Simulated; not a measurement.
# What a change does: geometry relaxation on In5BiP6

System: In5BiP6 (defect cell, 12 atoms in the cell, total charge +2).
Method of the first run: DFT PBE, scalar-relativistic, plane waves, PAW, no spin polarisation.

The structure derives from a Materials Project entry. Text and figures count atoms from 1; the logs count them from 0 in places.

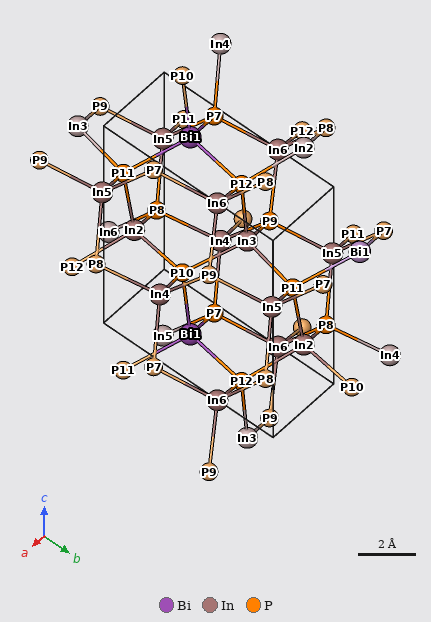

Fig. 1: The structure as given in the input (ball-and-stick view of the cell of the calculation, seen slightly off an axis; neighbours outside the cell are drawn fainter; atoms are numbered from 1 in the order of the input).

**The input, the first run**
```yaml
crystal:
  lattice:
    - [0.0, 0.0, -6.9050500627]
    - [0.0, -7.2854831521, 0.0]
    - [-6.3094134886, 3.6427415761, 0.0]
  atoms:
    - { symbol: Bi, position: [0.4998691853, 0.3333333333, 0.0] }
    - { symbol: In, position: [0.4932203349, 0.0, 0.3333333333] }
    - { symbol: In, position: [0.4932203349, 0.6666666667, 0.6666666667] }
    - { symbol: In, position: [1.0043506148, 0.3333333333, 0.3396036542] }
    - { symbol: In, position: [1.0043506148, -0.0062703208, 0.6603963458] }
    - { symbol: In, position: [1.0043506148, 0.6729369875, 0.0] }
    - { symbol: P, position: [0.1063934644, 0.3333333333, 0.0] }
    - { symbol: P, position: [0.1250444916, 0.0, 0.3333333333] }
    - { symbol: P, position: [0.1250444916, 0.6666666667, 0.6666666667] }
    - { symbol: P, position: [0.6313832843, 0.3333333333, 0.3489371691] }
    - { symbol: P, position: [0.6313832843, -0.0156038357, 0.6510628309] }
    - { symbol: P, position: [0.6313832843, 0.6822705024, 0.0] }
  host:
    lattice:
      - [4.2062756591, 0.0, 0.0]
      - [-2.1031378295, 3.6427415761, 0.0]
      - [0.0, 0.0, 6.9050500627]
    atoms:
      - { symbol: In, position: [0.6666666667, 0.3333333333, 0.5001684392] }
      - { symbol: In, position: [0.3333333333, 0.6666666667, 0.0001684392] }
      - { symbol: P, position: [0.6666666667, 0.3333333333, 0.8748325608] }
      - { symbol: P, position: [0.3333333333, 0.6666666667, 0.3748325608] }
total_charge: 2
basis:
  ecutwfc: 420
  xc_grid: 2
kpoints:
  mp_grid: { grid: [3, 3, 3], shift: [0.0, 0.0, 0.0] }
hamiltonian:
  xc: pbe
scf:
  occupations: { method: gaussian, width: 0.01 }
output:
  forces: true
  stress: false
  eigenvalues: true
  charged_corrections:
    defect_position: [0.49983156, 0.33333333, 0.0]
    epsilon: [[13.8952, 0.0, 0.0], [0.0, 13.8952, 0.0], [0.0, 0.0, 14.9082]]
relax:
  adjacent_minimum: "off"
  f_tol: 0.025
  max_steps: 45
```

Launched with:
```bash
dft run input.yaml --threads 4 --pin off --max-ram 10240MiB --backend cpu --events-out ev --progress --plain --runs-dir out
```

Hardware: 4 threads of Arm Neoverse V1, 24 GiB of memory available, shared host.

**Output, shortened to warnings, some set-up lines, iterations and results (the first run)**
```
Basis set: ecut = 420 eV, 6191 PW (Γ), exchange–correlation on 96×100×100 points (8 copies of the dense FFT grid, shifted against one another)
Symmetry: 6 space group operations
k-points: 7 of 27 (time reversal used)
Initial density: superposition of atomic densities (neutral atoms scaled as one to the charged cell's electrons: chi_scale 0, normalization atom), corrected by the library's trained network
[...]
SCF iter   1: F=—  HF=-44937.462796 eV  |F-HF|=—  |Δ(HF+E_count)|=         —  Δρ=3.45e-2  dr2=5.17e0  ethr=1.77e-3  ⟨swp⟩=8.1  Hψ=1971  notcnv=0  defer=9
SCF iter   2: F=—  HF=-44936.155595 eV  |F-HF|=—  |Δ(HF+E_count)|=    1.31e0  Δρ=2.66e-2  dr2=1.98e0  ethr=1.77e-3  ⟨swp⟩=4.0  Hψ=1022  notcnv=0  defer=42
SCF iter   3: F=—  HF=-44935.291114 eV  |F-HF|=—  |Δ(HF+E_count)|=   8.64e-1  Δρ=2.82e-3  dr2=4.95e-2  ethr=1.77e-3  ⟨swp⟩=3.0  Hψ=880  notcnv=0  defer=42
SCF iter   4: F=—  HF=-44935.281050 eV  |F-HF|=—  |Δ(HF+E_count)|=   1.01e-2  Δρ=1.22e-3  dr2=9.82e-3  ethr=4.59e-5  ⟨swp⟩=3.0  Hψ=875  notcnv=0  defer=42
SCF iter   5: F=—  HF=-44935.278467 eV  |F-HF|=—  |Δ(HF+E_count)|=   2.58e-3  Δρ=2.81e-4  dr2=5.94e-4  ethr=9.09e-6  ⟨swp⟩=3.0  Hψ=884  notcnv=0  defer=42
[... 25 lines ...]
SCF iter   5: F=—  HF=-44935.365239 eV  |F-HF|=—  |Δ(HF+E_count)|=   1.35e-6  Δρ=1.18e-5  dr2=1.87e-6  ethr=6.84e-9  ⟨swp⟩=2.0  Hψ=508  notcnv=0  defer=40
SCF iter   6: F=—  HF=-44935.365238 eV  |F-HF|=—  |Δ(HF+E_count)|=   4.18e-7  Δρ=5.36e-6  dr2=1.80e-7  ethr=1.73e-9  ⟨swp⟩=2.0  Hψ=534  notcnv=0  defer=40
SCF iter   7: F=-44935.365238 eV  HF=-44935.365238 eV  |F-HF|=1.49e-9  |Δ(HF+E_count)|=   5.44e-8  Δρ=1.35e-6  dr2=6.87e-9  ethr=9.26e-11  ⟨swp⟩=12.9  Hψ=2036  notcnv=0
SCF 4 converged in 7 iterations: F = -44935.365238 eV  dr2 = 6.87e-9
relax step   4: F+E_penalty+E_count = -44935.36523821 eV  Δ(F+E_penalty+E_count) = -5.266e-4 eV  max|allowed force component| = 7.314e-3 eV/Å  Δτ_max = 0.0087 Å  (7 SCF …
SCF converged after 7 iterations
Free energy (F): -44935.365238 eV
Harris-Foulkes:  -44935.365238 eV  (|F-HF|=1.49e-9)
Internal energy: -44935.364820 eV  (E = F + TS)
E sigma→0 (E₀):  -44935.365029 eV
Entropy (-TS):   -0.000418 eV (-0.035 meV/atom)
Fermi energy:    6.649056 eV
--- Per-component energies (eV) ---
  E_band       = -429.209502
  E_kinetic    = 1910.869760
  E_local      = -8884.255074  (includes V_loc(G=0)·N_el)
  E_nonlocal   = 2596.733000
  E_hartree    = 3389.910865
  E_xc         = -1572.866728
  E_vxc        = -974.689733  (∫ρ·V_xc dr)
  E_paw        = -34859.497062  (= ΣΔE_a)
  E_vpaw       = -1857.687874  (= ΣTr[D̂ρ^β])
  E_aug_tail   = -0.000299  (compensation charges beyond the density's cutoff)
  E_ewald      = -7516.259282
  E_smearing   = -0.000418  (= −TS)
  E_closure    = 0.000000  (closes the sum)
  E_deformation_potential = 25.487198  (in the stress; not in F)
  Σ components = -44935.365238   (vs F -44935.365238, Δ=0.00e0)
--- Forces (eV/Å), atoms counted from 1 ---
  atom   1  Bi     0.00000000    -0.00000000    -0.00438538
  atom   2  In    -0.00000000    -0.00000000    -0.00218310
  atom   3  In     0.00000000    -0.00000000    -0.00218310
  atom   4  In     0.00147625    -0.00085231    -0.00092388
  atom   5  In    -0.00147625    -0.00085231    -0.00092388
  atom   6  In     0.00000000     0.00170463    -0.00092388
  atom   7  P      0.00000000     0.00000000    -0.00731047
  atom   8  P      0.00000000     0.00000000     0.00233833
  atom   9  P     -0.00000000    -0.00000000     0.00233833
  atom  10  P     -0.00033236     0.00019189     0.00473503
  atom  11  P      0.00033236     0.00019189     0.00473503
  atom  12  P     -0.00000000    -0.00038377     0.00473503
  max |Σ_I F_I| component: 4.81e-5 eV/Å
--- Charged-cell corrections in eV (Makov–Payne, q = +2.000 e, ε = [13.895, 13.895, 14.908]) ---
  F (periodic)     = -44935.365238  (uncorrected; the corrections below are reported, never added to it)
  E_corr1          = +0.848990  (monopole, q²α_M/2ε̄L, of the cell on which ε is isotropic)
  F Makov-Payne    = -44934.516248  (F + E_corr1; no measured alignment; for a localised charge, not one spread in a band: unchecked)
  no potential alignment in this run, which stands beside a crystal: run the host's input off dft write-host-input, and read the two finished runs by dft place-levels (neither reads a slab, a wire or a sheet, whose cell leaves a vacuum)
--- Relaxed structure (4 steps of the walk, 4 accepted, 0 SCFs on fresh bases) ---
  F+E_penalty+E_count = -44935.36523821 eV   max|allowed force component| = 7.314e-3 eV/Å
  atoms:
    - { symbol: Bi, position: [0.4987691746048902, 0.3333333333333333, -4.4798045535398925e-20] }
[...]
```

For the second run the input was changed thus:
```diff
-  xc: pbe
+  xc: rpbe
+  n_extra_bands: 4
-  stress: false
-  charged_corrections:
-    defect_position: [0.49983156, 0.33333333, 0.0]
-    epsilon: [[13.8952, 0.0, 0.0], [0.0, 13.8952, 0.0], [0.0, 0.0, 14.9082]]
```

Predict how the results change.

The total energies belong to different methods, so their difference says nothing on which is more stable or more accurate. The functional changes from PBE to RPBE. The SCF takes 28 iterations over all geometry steps against 27.

**Output, shortened to warnings, some set-up lines, iterations and results (the second run)**
```
Basis set: ecut = 420 eV, 6191 PW (Γ), exchange–correlation on 96×100×100 points (8 copies of the dense FFT grid, shifted against one another)
Symmetry: 6 space group operations
k-points: 7 of 27 (time reversal used)
Initial density: superposition of atomic densities (neutral atoms scaled as one to the charged cell's electrons: chi_scale 0, normalization atom), corrected by the library's trained network
[...]
SCF iter   1: F=—  HF=-45015.081275 eV  |F-HF|=—  |Δ(HF+E_count)|=         —  Δρ=3.60e-2  dr2=5.32e0  ethr=1.77e-3  ⟨swp⟩=8.4  Hψ=1795  notcnv=0
SCF iter   2: F=—  HF=-45013.733432 eV  |F-HF|=—  |Δ(HF+E_count)|=    1.35e0  Δρ=2.74e-2  dr2=2.09e0  ethr=1.77e-3  ⟨swp⟩=4.4  Hψ=1080  notcnv=0
SCF iter   3: F=—  HF=-45012.825426 eV  |F-HF|=—  |Δ(HF+E_count)|=   9.08e-1  Δρ=2.74e-3  dr2=4.83e-2  ethr=1.77e-3  ⟨swp⟩=3.0  Hψ=837  notcnv=0
SCF iter   4: F=—  HF=-45012.817057 eV  |F-HF|=—  |Δ(HF+E_count)|=   8.37e-3  Δρ=1.31e-3  dr2=1.37e-2  ethr=4.47e-5  ⟨swp⟩=3.7  Hψ=883  notcnv=0  defer=1
SCF iter   5: F=—  HF=-45012.814367 eV  |F-HF|=—  |Δ(HF+E_count)|=   2.69e-3  Δρ=4.74e-4  dr2=2.31e-3  ethr=1.27e-5  ⟨swp⟩=3.0  Hψ=795  notcnv=0  defer=1
[... 26 lines ...]
SCF iter   5: F=—  HF=-45012.917019 eV  |F-HF|=—  |Δ(HF+E_count)|=   1.84e-6  Δρ=1.43e-5  dr2=2.37e-6  ethr=9.68e-9  ⟨swp⟩=2.0  Hψ=506  notcnv=0
SCF iter   6: F=—  HF=-45012.917018 eV  |F-HF|=—  |Δ(HF+E_count)|=   4.86e-7  Δρ=6.42e-6  dr2=2.49e-7  ethr=2.19e-9  ⟨swp⟩=2.3  Hψ=625  notcnv=0
SCF iter   7: F=-45012.917018 eV  HF=-45012.917018 eV  |F-HF|=2.04e-10  |Δ(HF+E_count)|=   7.55e-8  Δρ=1.45e-6  dr2=9.24e-9  ethr=9.26e-11  ⟨swp⟩=6.1  Hψ=1883  notcnv=0
SCF 4 converged in 7 iterations: F = -45012.917018 eV  dr2 = 9.24e-9
relax step   4: F+E_penalty+E_count = -45012.91701828 eV  Δ(F+E_penalty+E_count) = -6.198e-4 eV  max|allowed force component| = 7.638e-3 eV/Å  Δτ_max = 0.0118 Å  (7 SCF …
SCF converged after 7 iterations
Free energy (F): -45012.917018 eV
Harris-Foulkes:  -45012.917018 eV  (|F-HF|=2.04e-10)
Internal energy: -45012.916600 eV  (E = F + TS)
E sigma→0 (E₀):  -45012.916809 eV
Entropy (-TS):   -0.000418 eV (-0.035 meV/atom)
Fermi energy:    6.756296 eV
--- Per-component energies (eV) ---
  E_band       = -417.863049
  E_kinetic    = 1910.921907
  E_local      = -8883.490107  (includes V_loc(G=0)·N_el)
  E_nonlocal   = 2592.026419
  E_hartree    = 3395.524161
  E_xc         = -1576.257588
  E_vxc        = -972.119850  (∫ρ·V_xc dr)
  E_paw        = -34935.743116  (= ΣΔE_a)
  E_vpaw       = -1856.248769  (= ΣTr[D̂ρ^β])
  E_aug_tail   = -0.000276  (compensation charges beyond the density's cutoff)
  E_ewald      = -7516.109373
  E_core_change = 0.211372  (= ΣΔE_core)
  E_smearing   = -0.000418  (= −TS)
  E_closure    = -0.000000  (closes the sum)
  E_deformation_potential = 25.487198  (in the stress; not in F)
  Σ components = -45012.917018   (vs F -45012.917018, Δ=0.00e0)
--- Forces (eV/Å), atoms counted from 1 ---
  atom   1  Bi     0.00000000    -0.00000000    -0.00609996
  atom   2  In    -0.00000000    -0.00000000    -0.00315189
  atom   3  In     0.00000000    -0.00000000    -0.00315189
  atom   4  In     0.00218480    -0.00126140    -0.00529325
  atom   5  In    -0.00218480    -0.00126140    -0.00529325
  atom   6  In     0.00000000     0.00252279    -0.00529325
  atom   7  P      0.00000000     0.00000000    -0.00303713
  atom   8  P      0.00000000     0.00000000     0.00420854
  atom   9  P     -0.00000000    -0.00000000     0.00420854
  atom  10  P      0.00055902    -0.00032275     0.00763963
  atom  11  P     -0.00055902    -0.00032275     0.00763963
  atom  12  P      0.00000000     0.00064551     0.00763963
  max |Σ_I F_I| component: 1.54e-5 eV/Å
--- Relaxed structure (4 steps of the walk, 4 accepted, 0 SCFs on fresh bases) ---
  F+E_penalty+E_count = -45012.91701828 eV   max|allowed force component| = 7.638e-3 eV/Å
  atoms:
    - { symbol: Bi, position: [0.4988365143583197, 0.3333333333333333, -2.0434000797488172e-20] }
    - { symbol: In, position: [0.4885091472944412, 0.0, 0.3333333333333333] }
    - { symbol: In, position: [0.4885091472944412, 0.6666666666666666, 0.6666666666666666] }
    - { symbol: In, position: [1.0078739418351108, 0.33333333333333337, 0.33797929427492923] }
    - { symbol: In, position: [1.0078739418351108, -0.004645960941595917, 0.6620207057250708] }
    - { symbol: In, position: [1.0078739418351108, 0.6713126276082625, 2.111652404028412e-19] }
    - { symbol: P, position: [0.11674980163709488, 0.3333333333333333, 6.714670350511028e-19] }
    - { symbol: P, position: [0.12111532890752714, 0.0, 0.3333333333333333] }
[...]
```

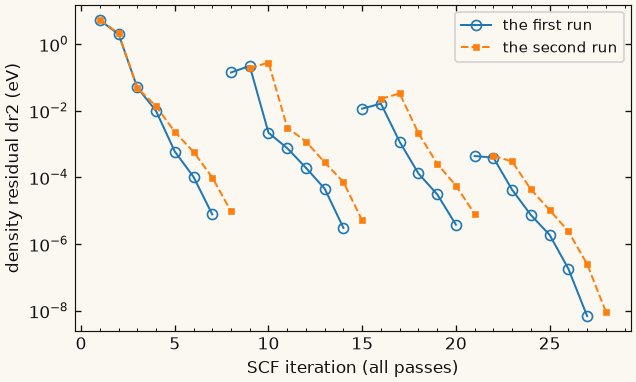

Fig. 2: Convergence of the two runs: density residual dr2 against the SCF iteration. A break in a curve parts two SCF passes. The first run takes 27 iterations in all, and the second run takes 28.

**The two runs side by side**

| quantity | the first run | the second run |
| --- | --- | --- |
| outcome | converged | converged |
| free energy per atom (eV) | −3744.6138 | −3751.0764 |
| gap on the mesh (eV) | 0.00 | 0.00 |
| largest force (eV/Å) | 0.007 | 0.008 |
| SCF iterations | 27 | 28 |
| irreducible k-points | 7 | 7 |
| wall time (shared host) | 26 s | 23 s |

For both runs: Spin–orbit coupling is left out, which matters for Bi.
